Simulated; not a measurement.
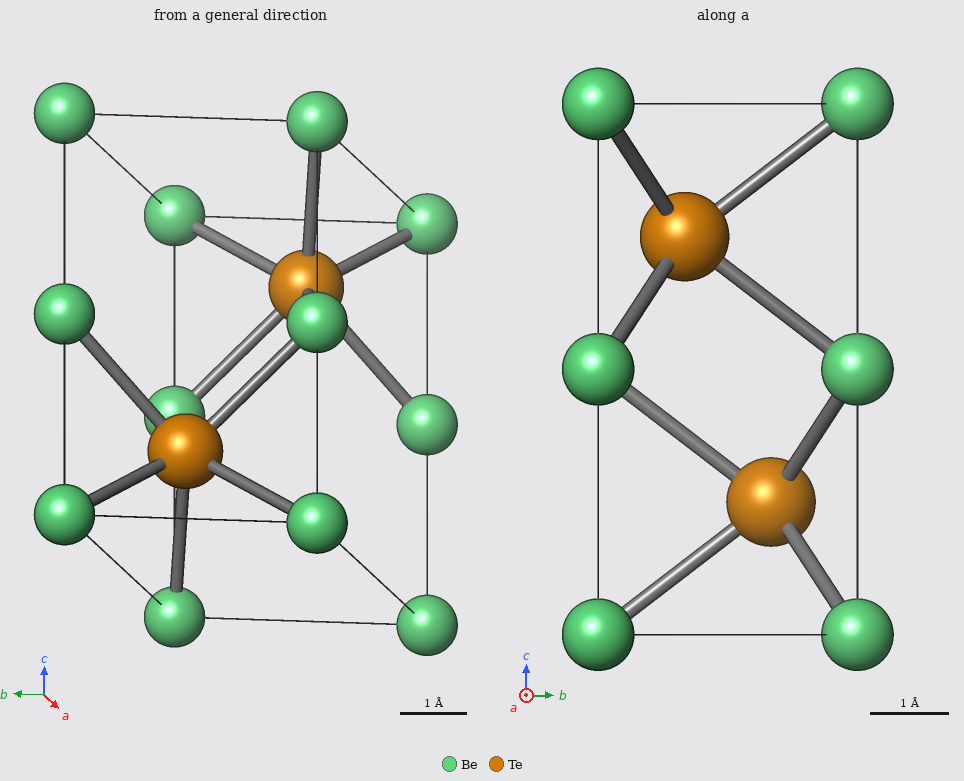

Ball-and-stick drawing of the structure, looking from a general direction and along the a axis. The wireframe shows the conventional unit cell.

**What is the formula unit?**

BeTe. The cell holds 2 Be, 2 Te, counting shared atoms by their share.

**State the lattice type.**

Primitive hexagonal.

**Space group?**

P6_3/mmc (No. 194), with Be on 2a and Te on 2c.

**What is the coordination of Te?**

Six Be in a distorted trigonal prismatic arrangement at about 2.8 Å.

**Is the bonded network molecular, chain-like, layered or three-dimensional?**

The bonds build a three-dimensional framework.

It goes back to a structure listed in the Materials Project, with elements exchanged, so it need not be a known form of the compound. The cell was then strained or its atoms displaced on purpose. It was run through an electronic-structure code as a DFT input.

At this level of theory the cell isn't at rest (stretched, at -7 GPa), so its distances can differ from those at equilibrium, the more so the softer the solid.

The PBE single point behind this (4 atoms in its input) took 18 s of wall time on one thread (processor not recorded). Command: `dft run input.yaml --threads 1 --pin off --max-ram 1331MiB --backend cpu --events-out ev --progress --plain --runs-dir out`. The program was a development build.
